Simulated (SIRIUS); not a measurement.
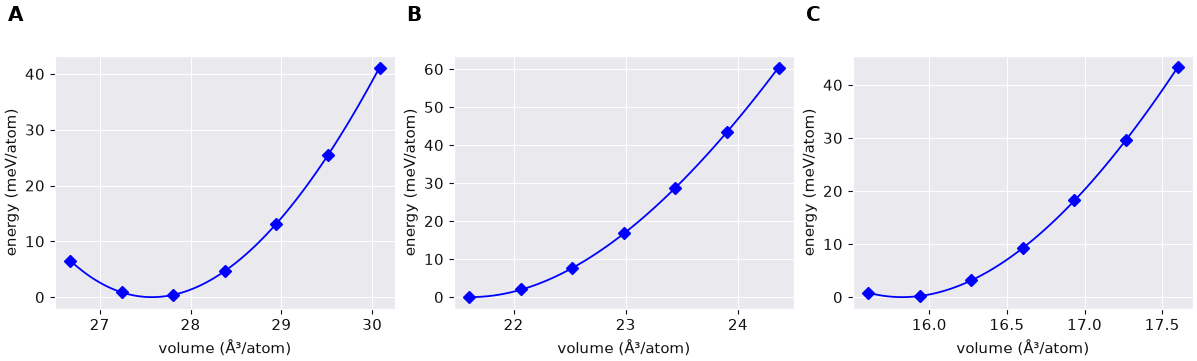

Each panel shows the energy against volume for one of these solids: Al, Fm-3m (No. 225); BaZn₂As₂, I4/mmm (No. 139); Bi₂Se₃, R-3m (No. 166).

Method: all-electron LAPW DFT, no spin polarisation; energies at scaled volumes of the given cell, shape and fractions fixed, counted from the fit's minimum, third-order Birch-Murnaghan fit (SIRIUS 7.12.0). Level: LDA.

> Which panel belongs to which solid?

A is Bi₂Se₃ (energy from 0.46 meV/atom to 41.14 meV/atom, V0 27.57 Å³/atom, B0 67.5 GPa); B is BaZn₂As₂ (energy from −0.02 meV/atom to 60.38 meV/atom, V0 21.62 Å³/atom, B0 70.1 GPa); C is Al (energy from 0.23 meV/atom to 43.28 meV/atom, V0 15.83 Å³/atom, B0 85.2 GPa).

For BaZn₂As₂, limits of the calculation: the fit and the printed pressures may not fully agree, or the minimum may lie near the end of the range; the atomic fractions, and in a volume scan the shape, are frozen while scaling, which makes layered, chain and framework solids too stiff.

For Bi₂Se₃, limits of the calculation: spin-orbit coupling left out, heavy elements; the atomic fractions, and in a volume scan the shape, are frozen while scaling, which makes layered, chain and framework solids too stiff.

Run times: 3 timed runs behind this (LDA equation of state) took 67 s to 45 min of wall time each, on 1 to 2 threads of various AMD EPYC, Arm Neoverse and Intel Xeon processors. The hosts were shared with other jobs, which can slow a run.
